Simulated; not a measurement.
Nudged elastic band, with input and output: Mg8O9 (part 1 of 2)

The run: nudged elastic band of Mg8O9 (defect cell, 17 atoms in the cell). Method and program: DFT PBEsol, scalar-relativistic, plane waves, PAW, PAW set soft_1, spin-polarised.

The structure derives from an entry of the Crystallography Open Database. The run did not end well. It belongs to a series of runs on one base structure; here: band between the two ends. Figures and captions count atoms from 1; the log counts them from 0 in places.

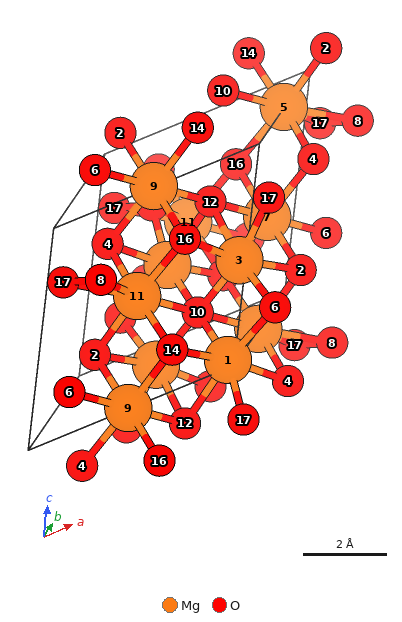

Figure 1. The starting structure (ball-and-stick view of the cell of the calculation, seen slightly off an axis; bonded neighbours outside the cell are drawn too; atoms are numbered from 1 in the order of the input). An atom can appear more than once, as a periodic image.

## What the run reported

- outcome: not converged
- highest image above the start (band not converged): 1.130 eV
- highest image above the end: 1.130 eV
- hardware: 2 threads of Arm Neoverse V2, 24 GiB of memory available, shared host
- wall time: 14 min (CPU time 23 min)
- peak memory: 0.85 GiB

The run did not converge: “NEB band did not converge after 80 iterations: max|band force component| = 1.74e0 eV/Å (threshold 3.0e-2); raise `neb.max_iterations` in a new run, which can start from the last band evaluated (`neb.initial_path`, with `crystal.atoms` and `neb.final_atoms` set to its first and last images), add images, or start from endpoints closer to local minima …” Its last values aren't those of a finished run. The program warns: spin is on but no starting moments are given; the PAW datasets were made with another functional.

## Input
```yaml
crystal:
  lattice:
    - [0.0, 3.89, 3.89]
    - [3.89, 0.0, 3.89]
    - [3.89, 3.89, 0.0]
  atoms:
    - { symbol: Mg, position: [-0.03873576, 0.02497244, 0.03220876] }
    - { symbol: O, position: [0.22874537, 0.25753867, 0.25713741] }
    - { symbol: Mg, position: [-0.03870845, 0.02498598, 0.48167577] }
    - { symbol: O, position: [0.22873361, 0.2573697, 0.75715527] }
    - { symbol: Mg, position: [-0.00947205, 0.51941671, -0.00476683] }
    - { symbol: O, position: [0.22870653, 0.75741697, 0.25702681] }
    - { symbol: Mg, position: [-0.02620079, 0.50252756, 0.51204674] }
    - { symbol: O, position: [0.35038226, 0.63578105, 0.7569893] }
    - { symbol: Mg, position: [0.48363118, 0.01239935, 0.00220763] }
    - { symbol: O, position: [0.72859932, 0.25737683, 0.25714931] }
    - { symbol: Mg, position: [0.466679, -0.00456748, 0.51911768] }
    - { symbol: O, position: [0.72877668, 0.25744676, 0.75698761] }
    - { symbol: Mg, position: [0.49624362, 0.48998864, 0.03219153] }
    - { symbol: O, position: [0.7287559, 0.75743358, 0.25715331] }
    - { symbol: Mg, position: [0.49615916, 0.48993893, 0.48182973] }
    - { symbol: O, position: [0.72860906, 0.75752214, 0.75709462] }
    - { symbol: O, position: [1.10678437, 0.87911636, 0.75707996] }
magnetization:
  spin_polarized: true
basis:
  ecutwfc: 420.0
kpoints:
  mp_grid: { grid: [2, 2, 2] }
hamiltonian:
  xc: pbesol
  pseudopotentials: { kind: paw, paw: { folder: soft_1 } }
scf:
  occupations: { method: gaussian, width: 0.05 }
  lower_state_search: "off"
neb:
  images: 5
  f_tol: 0.03
  initial_path: idpp
  max_iterations: 80
  optimiser: lbfgs
  final_atoms:
    - { symbol: Mg, position: [-0.02470748, 0.01806172, -0.03246577] }
    - { symbol: O, position: [0.24275694, 0.24278643, 0.24279672] }
    - { symbol: Mg, position: [0.0047038, -0.01916677, 0.48083323] }
    - { symbol: O, position: [0.24285184, 0.24277369, 0.74277369] }
    - { symbol: Mg, position: [-0.0119762, 0.49756178, -0.00243822] }
    - { symbol: O, position: [0.36431426, 0.74276669, 0.24276669] }
    - { symbol: Mg, position: [-0.02470748, 0.46753423, 0.51806172] }
    - { symbol: O, position: [0.24275694, 0.74279672, 0.74278643] }
    - { symbol: Mg, position: [0.51020673, 0.01794923, -0.03237722] }
    - { symbol: O, position: [0.74277949, 0.24282147, 0.24280178] }
    - { symbol: Mg, position: [0.49757168, -0.01200147, 0.48799853] }
    - { symbol: O, position: [0.74255575, 0.24295309, 0.74295309] }
    - { symbol: Mg, position: [0.4807971, 0.50473866, 0.00473866] }
    - { symbol: O, position: [0.74265521, 0.74277967, 0.24277967] }
    - { symbol: Mg, position: [0.51020673, 0.46762278, 0.51794923] }
    - { symbol: O, position: [0.74277949, 0.74280178, 0.74282147] }
    - { symbol: O, position: [1.12090883, 0.74276533, 1.24276533] }
  order_check: true
```

Launch command:
```bash
dft run input.yaml --threads 2 --pin off --max-ram 5120MiB --backend cpu --events-out ev --progress --plain --runs-dir out
```

## What the program printed
```
Warning: neb: disabling space-group detection — the band's intermediate images generally break the endpoint symmetry, so no spatial operation reduces the k-mesh or symmetrises the density, except that a semilocal band can use its path's symmetry ahead of convergence; time reversal is kept, so that k and −k are solved as one point where they differ and the mesh holds both, and exact exchange and, on two spinor components, a DFT+U term hold to it where the run has them: on two components no moment then forms, and a state that bears one, which a typed moment (crystal.atoms[].spin; refused beside efield: under a hybrid functional) reaches, can lie lower, under hf by electronvolts; crystal.symmetry.detect: false (a key that needs symmetry detection or time reversal refuses this as the deck is read) with time_reversal: false beside it drops time reversal too
Warning: [file] the record states the generating functional pbe (its physics header spells it `PBE`), which answers neither for hamiltonian.xc's functional nor for the pbesol family's — results may be inconsistent (PPs are generated against a specific XC)
Warning: [file] the record states the generating functional pbe (its physics header spells it `PBE`), which answers neither for hamiltonian.xc's functional nor for the pbesol family's — results may be inconsistent (PPs are generated against a specific XC)
Engine: dft, aarch64-unknown-linux-gnu
Pseudopotentials: kind: paw
Pseudopotential: Mg, paw, valence charge 10, recommended cutoff 420 eV (normal), [file]
Pseudopotential: O, paw, valence charge 6, recommended cutoff 420 eV (normal), [file]
Functional definition: PBEsol
  exchange = pbesol_x
  correlation = pbesol_c
parallel-image band execution: 2 concurrent image workers
NEB image 0
Crystal: 17 atoms, lattice volume = 117.728 Å³
Basis set: ecut = 420 eV, 2277 PW (Γ), exchange–correlation on 80×80×80 points (8 copies of the dense FFT grid, shifted against one another)
Bands: 84, of which v1, the nominal top of the filled ones, is band 67 counted from 1 (66 counted from 0)
Symmetry: 1 space group operations
k-points: 8
Non-local potential: Mg, projectors of the file, l = 0: 3, l = 1: 2, l = 2: 1
Non-local potential: O, projectors of the file, l = 0: 2, l = 1: 2, l = 2: 1
PAW form: soft (Blöchl's): semilocal exchange-correlation on the pseudo side does not see the compensation charge
PAW frozen core: Mg, regenerated for the run's functional, and the local potential with it (the file was generated under x = pbe(κ = 0.804, μ = 0.2195149727645171), c = pbe(β = 0.06672455060314922))
PAW frozen core: O, regenerated for the run's functional, and the local potential with it (the file was generated under x = pbe(κ = 0.804, μ = 0.2195149727645171), c = pbe(β = 0.06672455060314922))
PAW one-centre angular grid: Mg, 110 points (default); XC on 64 Gauss nodes
PAW one-centre angular grid: O, 110 points (default); XC on 64 Gauss nodes
Initial density: superposition of atomic densities (chi_scale 0.1, normalization cell, long waves kept (reshape's long-wave potential 0.06 eV rms))
Initial wavefunctions: pseudopotential atomic-orbital guess
Functional: x = pbesol(κ = 0.804, μ = 0.12345679012345678), c = pbesol(β = 0.046)
SCF iter   1: F=—  HF=-20354.712126 eV  |F-HF|=—  |Δ(HF+E_count)|=         —  Δρ=5.39e-2 (↑5.39e-2 ↓5.39e-2)  dr2=9.41e0  dr2_m=0.00e0  M=0.000 μB ∫|m|=0.000 μB  β_m=0.30  ethr=3.10e-3  ⟨swp⟩=6.0  Hψ=2862  notcnv=0  defer=8
preconditioner: auto → Resta (q_TF=auto, 2.788 Å⁻¹)  ε∞=3.4  [insulator: Δε(μ)=4.124 eV  Ē_g=18.656 eV  σ=0.050 eV  W_gap=1.00  n_scr=50 (ndim 8)  ℏωp=28.6 eV  f_vac=0.000  D(μ)=0.00/eV (n_scr^D=0)  ε∞_Penn≈3.4]
spin=Collinear: Resta preconditioning applied to the charge; magnetization (m = ρ↑ − ρ↓) channel mixes plain (no charge-response kernel on spin).
SCF iter   2: F=—  HF=-20353.238300 eV  |F-HF|=—  |Δ(HF+E_count)|=    1.47e0  Δρ=3.61e-2 (↑3.61e-2 ↓3.61e-2)  dr2=4.06e0  dr2_m=0.00e0  M=0.000 μB ∫|m|=0.000 μB  β_m=0.56  ethr=3.10e-3  ⟨swp⟩=3.2  Hψ=1117  notcnv=0  defer=80
SCF iter   3: F=—  HF=-20352.516969 eV  |F-HF|=—  |Δ(HF+E_count)|=   7.21e-1  Δρ=7.42e-3 (↑7.42e-3 ↓7.42e-3)  dr2=2.03e-1  dr2_m=0.00e0  M=0.000 μB ∫|m|=0.000 μB  β_m=0.67  ethr=3.03e-3  ⟨swp⟩=3.0  Hψ=1264  notcnv=0  defer=83
SCF iter   4: F=—  HF=-20352.513185 eV  |F-HF|=—  |Δ(HF+E_count)|=   3.78e-3  Δρ=2.00e-3 (↑2.00e-3 ↓2.00e-3)  dr2=1.30e-2  dr2_m=0.00e0  M=0.000 μB ∫|m|=0.000 μB  β_m=0.73  ethr=1.52e-4  ⟨swp⟩=3.2  Hψ=1148  notcnv=0  defer=77
SCF iter   5: F=—  HF=-20352.512290 eV  |F-HF|=—  |Δ(HF+E_count)|=   8.95e-4  Δρ=5.37e-4 (↑5.37e-4 ↓5.37e-4)  dr2=9.17e-4  dr2_m=0.00e0  M=0.000 μB ∫|m|=0.000 μB  β_m=0.80  ethr=9.68e-6  ⟨swp⟩=2.0  Hψ=898  notcnv=0  defer=77
SCF iter   6: F=—  HF=-20352.512352 eV  |F-HF|=—  |Δ(HF+E_count)|=   6.24e-5  Δρ=1.88e-4 (↑1.88e-4 ↓1.88e-4)  dr2=1.16e-4  dr2_m=0.00e0  M=0.000 μB ∫|m|=0.000 μB  β_m=0.77  ethr=6.85e-7  ⟨swp⟩=2.0  Hψ=995  notcnv=0  defer=77
SCF iter   7: F=—  HF=-20352.512344 eV  |F-HF|=—  |Δ(HF+E_count)|=   8.70e-6  Δρ=5.22e-5 (↑5.22e-5 ↓5.22e-5)  dr2=8.52e-6  dr2_m=0.00e0  M=0.000 μB ∫|m|=0.000 μB  β_m=0.77  ethr=8.64e-8  ⟨swp⟩=2.0  Hψ=857  notcnv=0  defer=77
SCF iter   8: F=—  HF=-20352.512417 eV  |F-HF|=—  |Δ(HF+E_count)|=   7.33e-5  Δρ=1.32e-5 (↑1.32e-5 ↓1.32e-5)  dr2=5.19e-7  dr2_m=0.00e0  M=0.000 μB ∫|m|=0.000 μB  β_m=0.83  ethr=6.36e-9  ⟨swp⟩=2.0  Hψ=891  notcnv=0  defer=77
SCF iter   9: F=-20352.512417 eV  HF=-20352.512417 eV  |F-HF|=2.09e-8  |Δ(HF+E_count)|=   4.43e-8  Δρ=3.44e-6 (↑3.44e-6 ↓3.44e-6)  dr2=4.93e-8  dr2_m=0.00e0  M=0.000 μB ∫|m|=0.000 μB  ethr=7.46e-11  ⟨swp⟩=4.0  Hψ=2218  notcnv=0
SCF 1 converged in 9 iterations: F = -20352.512417 eV  dr2 = 4.93e-8
  greatest PAW one-centre occupation: 1.001 electrons in one spin orbital (limit 2), on the Mg atom at site 2 (counted from 0), in its partial waves of l = 1
NSCF: frozen V_eff on 8 k-points
NEB image 6
SCF iter   1: F=—  HF=-20354.711247 eV  |F-HF|=—  |Δ(HF+E_count)|=         —  Δρ=5.39e-2 (↑5.39e-2 ↓5.39e-2)  dr2=9.41e0  dr2_m=0.00e0  M=0.000 μB ∫|m|=0.000 μB  β_m=0.30  ethr=3.10e-3  ⟨swp⟩=6.0  Hψ=2864  notcnv=0  defer=6
spin=Collinear: Resta preconditioning applied to the charge; magnetization (m = ρ↑ − ρ↓) channel mixes plain (no charge-response kernel on spin).
SCF iter   2: F=—  HF=-20353.237230 eV  |F-HF|=—  |Δ(HF+E_count)|=    1.47e0  Δρ=3.61e-2 (↑3.61e-2 ↓3.61e-2)  dr2=4.06e0  dr2_m=0.00e0  M=0.000 μB ∫|m|=0.000 μB  β_m=0.56  ethr=3.10e-3  ⟨swp⟩=3.4  Hψ=1151  notcnv=0  defer=80
SCF iter   3: F=—  HF=-20352.516397 eV  |F-HF|=—  |Δ(HF+E_count)|=   7.21e-1  Δρ=7.40e-3 (↑7.40e-3 ↓7.40e-3)  dr2=2.02e-1  dr2_m=0.00e0  M=0.000 μB ∫|m|=0.000 μB  β_m=0.67  ethr=3.03e-3  ⟨swp⟩=3.1  Hψ=1292  notcnv=0  defer=83
SCF iter   4: F=—  HF=-20352.513246 eV  |F-HF|=—  |Δ(HF+E_count)|=   3.15e-3  Δρ=2.01e-3 (↑2.01e-3 ↓2.01e-3)  dr2=1.31e-2  dr2_m=0.00e0  M=0.000 μB ∫|m|=0.000 μB  β_m=0.73  ethr=1.51e-4  ⟨swp⟩=2.9  Hψ=1134  notcnv=0  defer=77
SCF iter   5: F=—  HF=-20352.512320 eV  |F-HF|=—  |Δ(HF+E_count)|=   9.26e-4  Δρ=5.38e-4 (↑5.38e-4 ↓5.38e-4)  dr2=9.29e-4  dr2_m=0.00e0  M=0.000 μB ∫|m|=0.000 μB  β_m=0.80  ethr=9.79e-6  ⟨swp⟩=2.0  Hψ=898  notcnv=0  defer=77
SCF iter   6: F=—  HF=-20352.512381 eV  |F-HF|=—  |Δ(HF+E_count)|=   6.11e-5  Δρ=1.94e-4 (↑1.94e-4 ↓1.94e-4)  dr2=1.23e-4  dr2_m=0.00e0  M=0.000 μB ∫|m|=0.000 μB  β_m=0.77  ethr=6.94e-7  ⟨swp⟩=2.0  Hψ=995  notcnv=0  defer=77
SCF iter   7: F=—  HF=-20352.512361 eV  |F-HF|=—  |Δ(HF+E_count)|=   2.01e-5  Δρ=5.23e-5 (↑5.23e-5 ↓5.23e-5)  dr2=8.67e-6  dr2_m=0.00e0  M=0.000 μB ∫|m|=0.000 μB  β_m=0.77  ethr=9.19e-8  ⟨swp⟩=2.0  Hψ=857  notcnv=0  defer=77
SCF iter   8: F=—  HF=-20352.512436 eV  |F-HF|=—  |Δ(HF+E_count)|=   7.48e-5  Δρ=1.35e-5 (↑1.35e-5 ↓1.35e-5)  dr2=5.38e-7  dr2_m=0.00e0  M=0.000 μB ∫|m|=0.000 μB  β_m=0.82  ethr=6.47e-9  ⟨swp⟩=2.0  Hψ=892  notcnv=0  defer=77
SCF iter   9: F=-20352.512436 eV  HF=-20352.512436 eV  |F-HF|=2.01e-8  |Δ(HF+E_count)|=   4.19e-8  Δρ=3.43e-6 (↑3.43e-6 ↓3.43e-6)  dr2=4.94e-8  dr2_m=0.00e0  M=0.000 μB ∫|m|=0.000 μB  ethr=7.46e-11  ⟨swp⟩=4.0  Hψ=2248  notcnv=0
SCF 2 converged in 9 iterations: F = -20352.512436 eV  dr2 = 4.94e-8
  greatest PAW one-centre occupation: 1.001 electrons in one spin orbital (limit 2), on the Mg atom at site 0 (counted from 0), in its partial waves of l = 1
NSCF: frozen V_eff on 8 k-points
NEB end point (image 0): max|allowed force component| = 2.687e-2 eV/Å (the criterion of neb.relax_end_points is 1.000e-2)
NEB end point (image 6): max|allowed force component| = 1.516e-2 eV/Å (the criterion of neb.relax_end_points is 1.000e-2)
NEB image 1
Initial density: superposition of atomic densities (chi_scale 0.1, normalization cell, long waves kept (reshape's long-wave potential 0.07 eV rms))
[...]
preconditioner: auto → Resta (q_TF=auto, 2.788 Å⁻¹)  ε∞=3.4  [insulator: Δε(μ)=3.698 eV  Ē_g=18.551 eV  σ=0.050 eV  W_gap=1.00  n_scr=50 (ndim 8)  ℏωp=28.6 eV  f_vac=0.000  D(μ)=0.00/eV (n_scr^D=0)  ε∞_Penn≈3.4]
spin=Collinear: Resta preconditioning applied to the charge; magnetization (m = ρ↑ − ρ↓) channel mixes plain (no charge-response kernel on spin).
  greatest PAW one-centre occupation: 1.002 electrons in one spin orbital (limit 2), on the Mg atom at site 0 (counted from 0), in its partial waves of l = 1
NEB image 2
preconditioner: auto → Resta (q_TF=auto, 2.788 Å⁻¹)  ε∞=3.4  [insulator: Δε(μ)=3.421 eV  Ē_g=18.362 eV  σ=0.050 eV  W_gap=1.00  n_scr=50 (ndim 8)  ℏωp=28.6 eV  f_vac=0.000  D(μ)=0.00/eV (n_scr^D=0)  ε∞_Penn≈3.4]
spin=Collinear: Resta preconditioning applied to the charge; magnetization (m = ρ↑ − ρ↓) channel mixes plain (no charge-response kernel on spin).
  greatest PAW one-centre occupation: 1.003 electrons in one spin orbital (limit 2), on the Mg atom at site 0 (counted from 0), in its partial waves of l = 1
NEB image 3
preconditioner: auto → Resta (q_TF=auto, 2.788 Å⁻¹)  ε∞=3.5  [insulator: Δε(μ)=2.234 eV  Ē_g=18.138 eV  σ=0.050 eV  W_gap=1.00  n_scr=50 (ndim 8)  ℏωp=28.6 eV  f_vac=0.000  D(μ)=0.00/eV (n_scr^D=0)  ε∞_Penn≈3.5]
spin=Collinear: Resta preconditioning applied to the charge; magnetization (m = ρ↑ − ρ↓) channel mixes plain (no charge-response kernel on spin).
  greatest PAW one-centre occupation: 1.004 electrons in one spin orbital (limit 2), on the Mg atom at site 0 (counted from 0), in its partial waves of l = 1
NEB image 4
preconditioner: auto → Resta (q_TF=auto, 2.788 Å⁻¹)  ε∞=3.5  [insulator: Δε(μ)=2.820 eV  Ē_g=18.183 eV  σ=0.050 eV  W_gap=1.00  n_scr=50 (ndim 8)  ℏωp=28.6 eV  f_vac=0.000  D(μ)=0.00/eV (n_scr^D=0)  ε∞_Penn≈3.5]
spin=Collinear: Resta preconditioning applied to the charge; magnetization (m = ρ↑ − ρ↓) channel mixes plain (no charge-response kernel on spin).
NEB image 5
preconditioner: auto → Resta (q_TF=auto, 2.788 Å⁻¹)  ε∞=3.4  [insulator: Δε(μ)=3.624 eV  Ē_g=18.442 eV  σ=0.050 eV  W_gap=1.00  n_scr=50 (ndim 8)  ℏωp=28.6 eV  f_vac=0.000  D(μ)=0.00/eV (n_scr^D=0)  ε∞_Penn≈3.4]
spin=Collinear: Resta preconditioning applied to the charge; magnetization (m = ρ↑ − ρ↓) channel mixes plain (no charge-response kernel on spin).
NEB iter   1: max|band force component| = 1.818e1 eV/Å  barrier→ = 6.4208 eV  barrier← = 6.4208 eV  Δτ_max = 0.2000 Å  (69 SCF iters)
  M     (μB):  +0.0000  +0.0000  +0.0000  +0.0000  +0.0000  +0.0000  +0.0000
  M_abs (μB):   0.0000   0.0000   0.0000   0.0000   0.0000   0.0000   0.0000
NEB image 1
Initial density: handed on by an earlier stage of this run
Initial wavefunctions: those handed on with the density
preconditioner: auto → Resta (q_TF=auto, 2.788 Å⁻¹)  ε∞=3.3  [insulator: Δε(μ)=5.128 eV  Ē_g=18.726 eV  σ=0.050 eV  W_gap=1.00  n_scr=50 (ndim 8)  ℏωp=28.6 eV  f_vac=0.000  D(μ)=0.00/eV (n_scr^D=0)  ε∞_Penn≈3.3]
spin=Collinear: Resta preconditioning applied to the charge; magnetization (m = ρ↑ − ρ↓) channel mixes plain (no charge-response kernel on spin).
NEB image 2
preconditioner: auto → Resta (q_TF=auto, 2.788 Å⁻¹)  ε∞=3.3  [insulator: Δε(μ)=4.577 eV  Ē_g=18.720 eV  σ=0.050 eV  W_gap=1.00  n_scr=50 (ndim 8)  ℏωp=28.6 eV  f_vac=0.000  D(μ)=0.00/eV (n_scr^D=0)  ε∞_Penn≈3.3]
spin=Collinear: Resta preconditioning applied to the charge; magnetization (m = ρ↑ − ρ↓) channel mixes plain (no charge-response kernel on spin).
NEB image 3
preconditioner: auto → Resta (q_TF=auto, 2.788 Å⁻¹)  ε∞=3.5  [insulator: Δε(μ)=4.089 eV  Ē_g=18.232 eV  σ=0.050 eV  W_gap=1.00  n_scr=50 (ndim 8)  ℏωp=28.6 eV  f_vac=0.000  D(μ)=0.00/eV (n_scr^D=0)  ε∞_Penn≈3.5]
spin=Collinear: Resta preconditioning applied to the charge; magnetization (m = ρ↑ − ρ↓) channel mixes plain (no charge-response kernel on spin).
NEB image 4
preconditioner: auto → Resta (q_TF=auto, 2.788 Å⁻¹)  ε∞=3.5  [insulator: Δε(μ)=3.167 eV  Ē_g=18.200 eV  σ=0.050 eV  W_gap=1.00  n_scr=50 (ndim 8)  ℏωp=28.6 eV  f_vac=0.000  D(μ)=0.00/eV (n_scr^D=0)  ε∞_Penn≈3.5]
spin=Collinear: Resta preconditioning applied to the charge; magnetization (m = ρ↑ − ρ↓) channel mixes plain (no charge-response kernel on spin).
NEB image 5
preconditioner: auto → Resta (q_TF=auto, 2.788 Å⁻¹)  ε∞=3.4  [insulator: Δε(μ)=5.019 eV  Ē_g=18.514 eV  σ=0.050 eV  W_gap=1.00  n_scr=50 (ndim 8)  ℏωp=28.6 eV  f_vac=0.000  D(μ)=0.00/eV (n_scr^D=0)  ε∞_Penn≈3.4]
spin=Collinear: Resta preconditioning applied to the charge; magnetization (m = ρ↑ − ρ↓) channel mixes plain (no charge-response kernel on spin).
NEB iter   2: max|band force component| = 1.170e1 eV/Å  barrier→ = 3.9438 eV  barrier← = 3.9438 eV  Δτ_max = 0.0609 Å  (39 SCF iters)
[... from here on the SCF iterations and repeated set-up lines of each step are left out, up to the last step ...]
NEB image 1
NEB image 2
NEB image 3
NEB image 4
NEB image 5
NEB iter   3: max|band force component| = 4.696e0 eV/Å  barrier→ = 3.3082 eV  barrier← = 3.3082 eV  Δτ_max = 0.0947 Å  (35 SCF iters)
NEB image 1
NEB image 2
NEB image 3
NEB image 4
NEB image 5
NEB iter   4: max|band force component| = 5.355e0 eV/Å  barrier→ = 2.6200 eV  barrier← = 2.6200 eV  Δτ_max = 0.0772 Å  (38 SCF iters)
NEB image 1
NEB image 2
NEB image 3
NEB image 4
NEB image 5
NEB iter   5: max|band force component| = 1.086e1 eV/Å  barrier→ = 2.7452 eV  barrier← = 2.7452 eV  Δτ_max = 0.1622 Å  (35 SCF iters)
NEB image 1
NEB image 2
NEB image 3
NEB image 4
NEB image 5
NEB iter   6: max|band force component| = 1.632e1 eV/Å  barrier→ = 3.9990 eV  barrier← = 3.9991 eV  Δτ_max = 0.0768 Å  (35 SCF iters)
NEB image 1
NEB image 2
NEB image 3
NEB image 4
NEB image 5
NEB iter   7: max|band force component| = 5.003e0 eV/Å  barrier→ = 2.2176 eV  barrier← = 2.2176 eV  Δτ_max = 0.0339 Å  (30 SCF iters)
NEB image 1
NEB image 2
NEB image 3
NEB image 4
NEB image 5
NEB iter   8: max|band force component| = 2.492e0 eV/Å  barrier→ = 2.0139 eV  barrier← = 2.0139 eV  Δτ_max = 0.0649 Å  (30 SCF iters)
NEB image 1
NEB image 2
NEB image 3
NEB image 4
NEB image 5
NEB iter   9: max|band force component| = 5.168e0 eV/Å  barrier→ = 1.8980 eV  barrier← = 1.8980 eV  Δτ_max = 0.0848 Å  (33 SCF iters)
NEB image 1
NEB image 2
NEB image 3
NEB image 4
NEB image 5
NEB iter  10: max|band force component| = 8.114e0 eV/Å  barrier→ = 2.0671 eV  barrier← = 2.0671 eV  Δτ_max = 0.1162 Å  (33 SCF iters)
NEB image 1
NEB image 2
NEB image 3
NEB image 4
NEB image 5
NEB iter  11: max|band force component| = 1.364e1 eV/Å  barrier→ = 2.4278 eV  barrier← = 2.4278 eV  Δτ_max = 0.0631 Å  (33 SCF iters)
NEB image 1
NEB image 2
NEB image 3
NEB image 4
NEB image 5
NEB iter  12: max|band force component| = 1.545e0 eV/Å  barrier→ = 1.5155 eV  barrier← = 1.5155 eV  Δτ_max = 0.0122 Å  (26 SCF iters)
NEB image 1
NEB image 2
NEB image 3
NEB image 4
NEB image 5
NEB iter  13: max|band force component| = 1.462e0 eV/Å  barrier→ = 1.4566 eV  barrier← = 1.4567 eV  Δτ_max = 0.2000 Å  (27 SCF iters)
NEB image 1
NEB image 2
NEB image 3
NEB image 4
NEB image 5
NEB iter  14: max|band force component| = 1.765e0 eV/Å  barrier→ = 0.8511 eV  barrier← = 0.8512 eV  Δτ_max = 0.0273 Å  (38 SCF iters)
NEB image 1
NEB image 2
NEB image 3
NEB image 4
NEB image 5
NEB iter  15: max|band force component| = 1.251e0 eV/Å  barrier→ = 0.7935 eV  barrier← = 0.7935 eV  Δτ_max = 0.0675 Å  (31 SCF iters)
NEB image 1
NEB image 2
NEB image 3
NEB image 4
NEB image 5
NEB iter  16: max|band force component| = 2.285e0 eV/Å  barrier→ = 0.6409 eV  barrier← = 0.6409 eV  Δτ_max = 0.0327 Å  (35 SCF iters)
NEB image 1
NEB image 2
NEB image 3
NEB image 4
NEB image 5
NEB iter  17: max|band force component| = 1.069e0 eV/Å  barrier→ = 0.6478 eV  barrier← = 0.6479 eV  Δτ_max = 0.0393 Å  (31 SCF iters)
NEB image 1
NEB image 2
NEB image 3
NEB image 4
NEB image 5
NEB iter  18: max|band force component| = 1.285e0 eV/Å  barrier→ = 0.6713 eV  barrier← = 0.6714 eV  Δτ_max = 0.0195 Å  (31 SCF iters)
  M     (μB):  +0.0000  +0.0000  +0.0000  +0.0000  +0.0000  +0.0000  +0.0000
  M_abs (μB):   0.0000   0.0000   0.0000   0.0000   0.0000   0.0000   0.0000
NEB image 1
preconditioner: auto → Resta (q_TF=auto, 2.788 Å⁻¹)  ε∞=3.4  [insulator: Δε(μ)=5.024 eV  Ē_g=18.560 eV  σ=0.050 eV  W_gap=1.00  n_scr=50 (ndim 8)  ℏωp=28.6 eV  f_vac=0.000  D(μ)=0.00/eV (n_scr^D=0)  ε∞_Penn≈3.4]
spin=Collinear: Resta preconditioning applied to the charge; magnetization (m = ρ↑ − ρ↓) channel mixes plain (no charge-response kernel on spin).
NEB image 2
preconditioner: auto → Resta (q_TF=auto, 2.788 Å⁻¹)  ε∞=3.4  [insulator: Δε(μ)=5
[...]
SCF 402 converged in 6 iterations: F = -20352.332989 eV  dr2 = 2.55e-8
NEB iter  80: max|band force component| = 1.735e0 eV/Å  barrier→ = 1.1303 eV  barrier← = 1.1303 eV  CI = image 4  Δτ_max = 0.0302 Å  (27 SCF iters)
  M     (μB):  +0.0000  +0.0000  +0.0000  +0.0000  +0.0000  +0.0000  +0.0000
  M_abs (μB):   0.0000   0.0000   0.0000   0.0000   0.0000   0.0000   0.0000
```
